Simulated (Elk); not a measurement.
# Optical-spectrum calculation of Cu (part 2 of 2)

The same run, continued: Cu (Fm-3m, 1 atom in the cell); DFT, PBE, all-electron APW+lo, Dirac cores, scalar-relativistic bands with second-variational spin-orbit coupling (Elk 11.2.3 (patched build)); R·Gmax 8, 16×16×16 k-mesh. The structure derives from an entry of the Crystallography Open Database. It belongs to a series of runs on one base structure; here: absorption at the Cu L2,3 edge.

Geometry of the input (Å; fractional positions):
```
0.0000  1.8075  1.8075
1.8075  0.0000  1.8075
1.8075  1.8075  0.0000
Cu 0.0000  0.0000  0.0000
```

INFO.OUT, continued
```
Exchange-correlation functional :     20     0     0
 Perdew-Burke-Ernzerhof, Phys. Rev. Lett. 77, 3865 (1996)
 gradient requirement :    1
 generalised gradient approximation (GGA)

Smearing type :    3
 Fermi-Dirac
Smearing width :   0.1000000000E-01
Effective electronic temperature (K) :    3157.750248

Mixing type :    3
 Broyden mixing, J. Phys. A: Math. Gen. 17, L317 (1984)

Kohn-Sham potential initialised from atomic data

┌──────────────────────────────┐
│ Self-consistent loop started │
└──────────────────────────────┘

┌─────────────────┐
│ Loop number : 1 │
└─────────────────┘

Energies :
 Fermi                       :     0.21880921824946
 sum of occupied eigenvalues :     -947.78415698009
 electron kinetic            :      1673.6964015121
 core electron kinetic       :      1035.5266919212
 Coulomb                     :     -3261.7875455049
 Coulomb potential           :     -2546.2415061535
 nuclear-nuclear             :     -282.21825800569
 electron-nuclear            :     -3422.7357514440
 Hartree                     :      443.16646394476
 Madelung                    :     -1988.6667924282
 xc potential                :     -75.239052338662
 xc effective B-field        :    -0.45961294259658E-11
 external B-field            :      0.0000000000000
 exchange                    :     -65.474898035218
 correlation                 :     -1.3991653357670
 electron entropic           :    -0.60301135840414E-02
 total energy                :     -1654.9712374774
 (external B-field energy excluded from total)

Charges :
 core                        :    6.000000000
 valence                     :    23.00000000
 interstitial                :    1.409016416
 muffin-tins (core leakage)
  species : 1 (Cu)
   atom 1                    :    27.59098358     (  0.4754633018E-03)
 total in muffin-tins        :    27.59098358
 total calculated charge     :    28.99929773
 total charge                :    29.00000000
 error                       :   0.7022650735E-03

Moments :
 interstitial                :   0.8699873811E-27  0.8146704240E-27 -0.3326392669E-26
 muffin-tins
  species : 1 (Cu)
   atom 1                    :  -0.6250654138E-24 -0.3585918055E-24 -0.4133713572E-24
 total in muffin-tins        :  -0.6250654138E-24 -0.3585918055E-24 -0.4133713572E-24
 total moment                :  -0.6241954264E-24 -0.3577771351E-24 -0.4166977498E-24

┌─────────────────┐
│ Loop number : 2 │
└─────────────────┘

Energies :
 Fermi                       :     0.21684117477668
 sum of occupied eigenvalues :     -947.88575088148
 electron kinetic            :      1674.2194725157
 core electron kinetic       :      1035.5780845559
 Coulomb                     :     -3262.1722757704
 Coulomb potential           :     -2546.0438805465
 nuclear-nuclear             :     -282.21825800569
 electron-nuclear            :     -3423.7023408400
 Hartree                     :      443.74832307528
 Madelung                    :     -1989.1503354971
 xc potential                :     -76.061342850732
 xc effective B-field        :    -0.46306729716932E-11
 external B-field            :      0.0000000000000
 exchange                    :     -65.509246518422
 correlation                 :     -1.3992300171176
 electron entropic           :    -0.58966851192868E-02
 total energy                :     -1654.8671764753
 (external B-field energy excluded from total)

Charges :
 core                        :    6.000000000
 valence                     :    23.00000000
 interstitial                :    1.396862918
 muffin-tins (core leakage)
  species : 1 (Cu)
   atom 1                    :    27.60313708     (  0.4732172817E-03)
 total in muffin-tins        :    27.60313708
 total calculated charge     :    28.99930044
 total charge                :    29.00000000
 error                       :   0.6995629758E-03

Moments :
 interstitial                :  -0.1362165210E-26 -0.1914578557E-26 -0.4550069882E-27
 muffin-tins
  species : 1 (Cu)
   atom 1                    :   0.1956247481E-23 -0.3895536518E-23 -0.7788626817E-24
 total in muffin-tins        :   0.1956247481E-23 -0.3895536518E-23 -0.7788626817E-24
 total moment                :   0.1954885315E-23 -0.3897451097E-23 -0.7793176887E-24

RMS change in Kohn-Sham potential (target) :   0.3129166029     (  0.1000000000E-05)
Absolute change in total energy (target)   :   0.1040610021     (  0.1000000000E-04)

[... loops left out ...]

┌──────────────────┐
│ Loop number : 16 │
└──────────────────┘

Energies :
 Fermi                       :     0.27261604046996
 sum of occupied eigenvalues :     -947.03095140386
 electron kinetic            :      1681.9392440296
 core electron kinetic       :      1035.6442047548
 Coulomb                     :     -3269.3026139272
 Coulomb potential           :     -2541.0891921590
 nuclear-nuclear             :     -282.21825800569
 electron-nuclear            :     -3442.9015378374
 Hartree                     :      455.81718191588
 Madelung                    :     -1998.7580178477
 xc potential                :     -87.881003274510
 xc effective B-field        :    -0.46786376667830E-11
 external B-field            :      0.0000000000000
 exchange                    :     -66.220931226252
 correlation                 :     -1.4006045174970
 electron entropic           :    -0.30377997171754E-02
 total energy                :     -1654.9879434410
 (external B-field energy excluded from total)

Charges :
 core                        :    6.000000000
 valence                     :    23.00000000
 interstitial                :    1.123791700
 muffin-tins (core leakage)
  species : 1 (Cu)
   atom 1                    :    27.87620830     (  0.4282293030E-03)
 total in muffin-tins        :    27.87620830
 total calculated charge     :    28.99935570
 total charge                :    29.00000000
 error                       :   0.6442986547E-03

Moments :
 interstitial                :   0.1024545939E-24 -0.6338571470E-25 -0.1928540370E-25
 muffin-tins
  species : 1 (Cu)
   atom 1                    :   0.1507188550E-23  0.2478405148E-23  0.4976121957E-23
 total in muffin-tins        :   0.1507188550E-23  0.2478405148E-23  0.4976121957E-23
 total moment                :   0.1609643144E-23  0.2415019433E-23  0.4956836553E-23

RMS change in Kohn-Sham potential (target) :   0.1736739696E-07 (  0.1000000000E-05)
Absolute change in total energy (target)   :   0.5774667443E-05 (  0.1000000000E-04)

Convergence targets achieved

┌──────────────────┐
│ Loop number : 17 │
└──────────────────┘

Energies :
 Fermi                       :     0.27261603092051
 sum of occupied eigenvalues :     -947.03095153343
 electron kinetic            :      1681.9392440622
 core electron kinetic       :      1035.6442048218
 Coulomb                     :     -3269.3026137512
 Coulomb potential           :     -2541.0891927979
 nuclear-nuclear             :     -282.21825800569
 electron-nuclear            :     -3442.9015368729
 Hartree                     :      455.81718112742
 Madelung                    :     -1998.7580173522
 xc potential                :     -87.881002797727
 xc effective B-field        :    -0.46786374130669E-11
 external B-field            :      0.0000000000000
 exchange                    :     -66.220931185833
 correlation                 :     -1.4006045164736
 electron entropic           :    -0.30377997340872E-02
 total energy                :     -1654.9879431910
 (external B-field energy excluded from total)

Charges :
 core                        :    6.000000000
 valence                     :    23.00000000
 interstitial                :    1.123791696
 muffin-tins (core leakage)
  species : 1 (Cu)
   atom 1                    :    27.87620830     (  0.4282293040E-03)
 total in muffin-tins        :    27.87620830
 total calculated charge     :    28.99935570
 total charge                :    29.00000000
 error                       :   0.6442986441E-03

Moments :
 interstitial                :   0.2383746018E-25 -0.1392739558E-24  0.4251318299E-25
 muffin-tins
  species : 1 (Cu)
   atom 1                    :   0.2834149684E-24 -0.5563013177E-23 -0.7480368077E-23
 total in muffin-tins        :   0.2834149684E-24 -0.5563013177E-23 -0.7480368077E-23
 total moment                :   0.3072524285E-24 -0.5702287132E-23 -0.7437854894E-23

┌──────────────────────────────┐
│ Self-consistent loop stopped │
└──────────────────────────────┘

Warning : the lowest level lies among the core levels :   -33.84529034      -3.866925692

Warning : core states of species 1 leak from the muffin-tin :   0.4282293040E-03

Warning : degenerate sets left as the solver has them : 136

Wrote STATE.OUT
```

File EVALCORE.OUT
```
Species :    1 (Cu), atom :    1
 n =  1, l =  0, k =  1 :   -324.8758666
 n =  2, l =  0, k =  1 :   -38.70030089
 n =  3, l =  0, k =  1 :   -3.866925692
```

File LINENGY.OUT
```
Species : 1 (Cu), atom : 1
 APW functions :
  l = 0, energy derivative = 0 :   0.1500000000
  l = 1, energy derivative = 0 :   0.1500000000
  l = 2, energy derivative = 0 :   0.1500000000
  l = 3, energy derivative = 0 :   0.1500000000
  l = 4, energy derivative = 0 :   0.1500000000
  l = 5, energy derivative = 0 :   0.1500000000
  l = 6, energy derivative = 0 :   0.1500000000
  l = 7, energy derivative = 0 :   0.1500000000
  l = 8, energy derivative = 0 :   0.1500000000
  l = 9, energy derivative = 0 :   0.1500000000
  l = 10, energy derivative = 0 :   0.1500000000
 local-orbital functions :
  l.o. = 1, l = 0, energy derivative = 0 :   0.1500000000
  l.o. = 1, l = 0, energy derivative = 1 :   0.1500000000
  l.o. = 2, l = 1, energy derivative = 0 :   0.1500000000
  l.o. = 2, l = 1, energy derivative = 1 :   0.1500000000
  l.o. = 3, l = 2, energy derivative = 0 :   0.1500000000
  l.o. = 3, l = 2, energy derivative = 1 :   0.1500000000
  l.o. = 4, l = 1, energy derivative = 0 :   0.1500000000
  l.o. = 4, l = 1, energy derivative = 0 :   -2.300329988
  l.o. = 5, l = 2, energy derivative = 0 :   0.1500000000
  l.o. = 5, l = 2, energy derivative = 0 :   0.1933379458
  l.o. = 6, l = 1, energy derivative = 0 :   0.1500000000
  l.o. = 6, l = 1, energy derivative = 0 :   -33.34976523
  l.o. = 7, l = 1, energy derivative = 0 :   0.1500000000
  l.o. = 7, l = 1, energy derivative = 1 :   0.1500000000
  l.o. = 7, l = 1, energy derivative = 2 :   0.1500000000
  l.o. = 8, l = 2, energy derivative = 0 :   0.1500000000
  l.o. = 8, l = 2, energy derivative = 1 :   0.1500000000
  l.o. = 8, l = 2, energy derivative = 2 :   0.1500000000
```

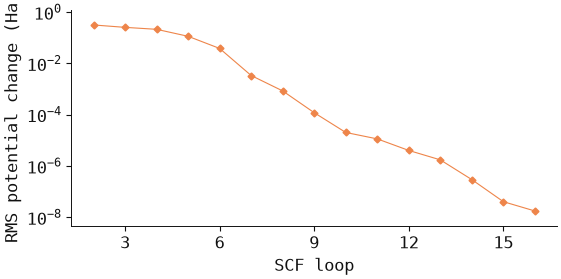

*Convergence of the self-consistent field: RMS potential change against the SCF loop.*

The residual falls at every step.

Time and hardware: the Elk run behind this took 5.1 min (wall time) on one thread (processor not recorded).
